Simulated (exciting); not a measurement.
**A series of single points on TiRh$_{3}$**

System: TiRh$_{3}$ (Pm-3m, 4 atoms in the cell).
Method: Kohn-Sham DFT of a periodic cell, PBEsol, all-electron LAPW+lo, shipped species files, no spin polarisation (exciting sodium).

The 7 runs differ only in the geometry, by an even scaling of the cell at fixed fractional positions. The structure derives from an entry of the Crystallography Open Database.

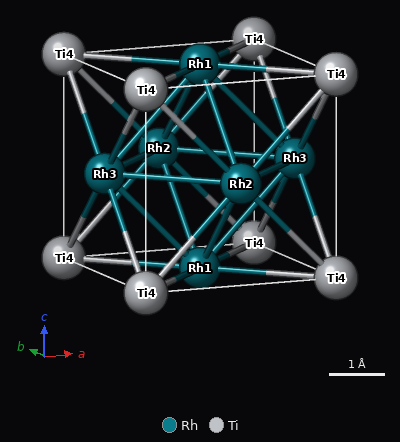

Figure 1. The structure of run 4 (ball-and-stick view of the cell of the calculation, seen slightly off an axis; atoms are numbered from 1 in the order of the input).

### Input of run 4
```
<input>
  <title>TiRh3</title>
  <structure speciespath="./" tshift="false">
    <crystal scale="1">
      <basevect>7.222533248320 0.000000000000 0.000000000000</basevect>
      <basevect>0.000000000000 7.222533248320 0.000000000000</basevect>
      <basevect>0.000000000000 0.000000000000 7.222533248320</basevect>
    </crystal>
    <species speciesfile="Rh.xml" rmt="2.3">
      <atom coord="0.500000000000 0.500000000000 0.000000000000"/>
      <atom coord="0.500000000000 0.000000000000 0.500000000000"/>
      <atom coord="0.000000000000 0.500000000000 0.500000000000"/>
    </species>
    <species speciesfile="Ti.xml" rmt="2">
      <atom coord="0.000000000000 0.000000000000 0.000000000000"/>
    </species>
  </structure>
  <groundstate do="fromscratch" ngridk="7 7 7" rgkmax="9" gmaxvr="14" lmaxapw="10" lmaxmat="10" lmaxvr="8" xctype="GGA_PBE_SOL" stype="Fermi Dirac" swidth="0.00183747" nempty="30" ValenceRelativity="iora*" epsengy="1e-05" epspot="1e-05" maxscl="60" tforce="true" outputlevel="normal"/>
  <properties>
    <chargedensityplot>
      <plot3d>
        <box grid="20 20 20">
          <origin coord="0 0 0"/>
          <point coord="1 0 0"/>
          <point coord="0 1 0"/>
          <point coord="0 0 1"/>
        </box>
      </plot3d>
    </chargedensityplot>
    <elfplot>
      <plot3d>
        <box grid="20 20 20">
          <origin coord="0 0 0"/>
          <point coord="1 0 0"/>
          <point coord="0 1 0"/>
          <point coord="0 0 1"/>
        </box>
      </plot3d>
    </elfplot>
    <exccplot>
      <plot3d>
        <box grid="20 20 20">
          <origin coord="0 0 0"/>
          <point coord="1 0 0"/>
          <point coord="0 1 0"/>
          <point coord="0 0 1"/>
        </box>
      </plot3d>
    </exccplot>
  </properties>
</input>
```

Command:
```bash
OMP_NUM_THREADS=1 exciting_smp
```

Lattice vectors (Å) and fractional positions of run 4:
```
   3.822000    0.000000    0.000000
   0.000000    3.822000    0.000000
   0.000000    0.000000    3.822000
Rh  0.500000  0.500000  0.000000
Rh  0.500000  0.000000  0.500000
Rh  0.000000  0.500000  0.500000
Ti  0.000000  0.000000  0.000000
```

Run 3 has the same physical settings and fractional positions; its lattice vectors (Å) are:
```
   3.796348    0.000000    0.000000
   0.000000    3.796348    0.000000
   0.000000    0.000000    3.796348
```

### Results, with one run withheld

| run | volume per atom (Å³) | free energy per atom, from the lowest run given (meV) |
| --- | --- | --- |
| 1 | 13.120 | 22.60 |
| 2 | 13.399 | 4.78 |
| 3 | 13.678 | ? |
| 4 | 13.958 | 0.00 |
| 5 | 14.237 | 10.83 |
| 6 | 14.516 | 29.06 |
| 7 | 14.795 | 53.96 |

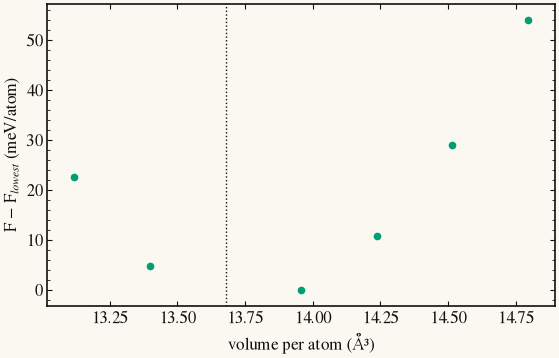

Figure 2. Free energy per atom of the runs given; the dotted line marks run 3.

What should run 3 give?

A cubic polynomial in V^(−2/3) (the Birch–Murnaghan form), fitted to the 6 runs given, misses them by at most 0.02 meV per atom. With x = V^(−2/3) − 0.17229 Å⁻², it reads F = 0.66141 − 3278.9 x + 8.1521e+05 x² + 2.1005e+06 x³ (meV per atom). At run 3 it gives −2.36 meV per atom, and the run itself gives −2.21. The fit has its minimum at 13.744 Å³ per atom, where V d²F/dV² gives 261 GPa: the bulk modulus at this level, since symmetry fixes the shape and the positions.

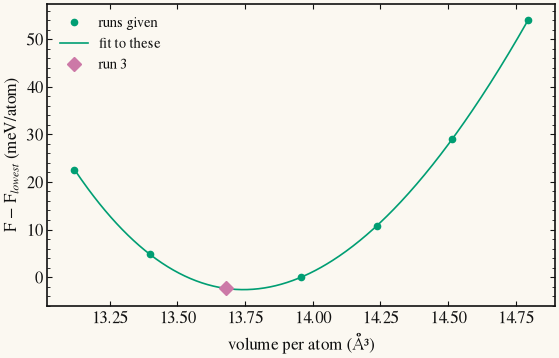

Figure 3. The fit and the withheld run.

### Some lines of the output (run 3)
```
[...]
 DOS at Fermi energy (states/Ha/cell)       :       103.84165716
 Absolute change in total energy   (target) :  0.657038E-04  ( 0.100000E-04)
 Total energy                               :    -15201.70206517
 Fermi energy                               :         0.46039256
 DOS at Fermi energy (states/Ha/cell)       :       103.84167882
 Absolute change in total energy   (target) :  0.156160E-04  ( 0.100000E-04)
 Total energy                               :    -15201.70206603
 DOS at Fermi energy (states/Ha/cell)       :       103.84168109
 Absolute change in total energy   (target) :  0.866095E-06  ( 0.100000E-04)
 Total energy                               :    -15201.70206579
 DOS at Fermi energy (states/Ha/cell)       :       103.84168184
 Absolute change in total energy   (target) :  0.237020E-06  ( 0.100000E-04)
 Total energy                               :    -15201.70206576
 DOS at Fermi energy (states/Ha/cell)       :       103.84168188
```

Wall time of the runs with 4 atoms in the input: PBEsol equation of state (6 runs), 7.8 to 9.5 min each; PBEsol single point, 11 min. They ran on one thread of Intel Xeon at 2.5 GHz (Skylake/Cascade Lake). Each time covers all that its run computed. The hosts were shared with other jobs.
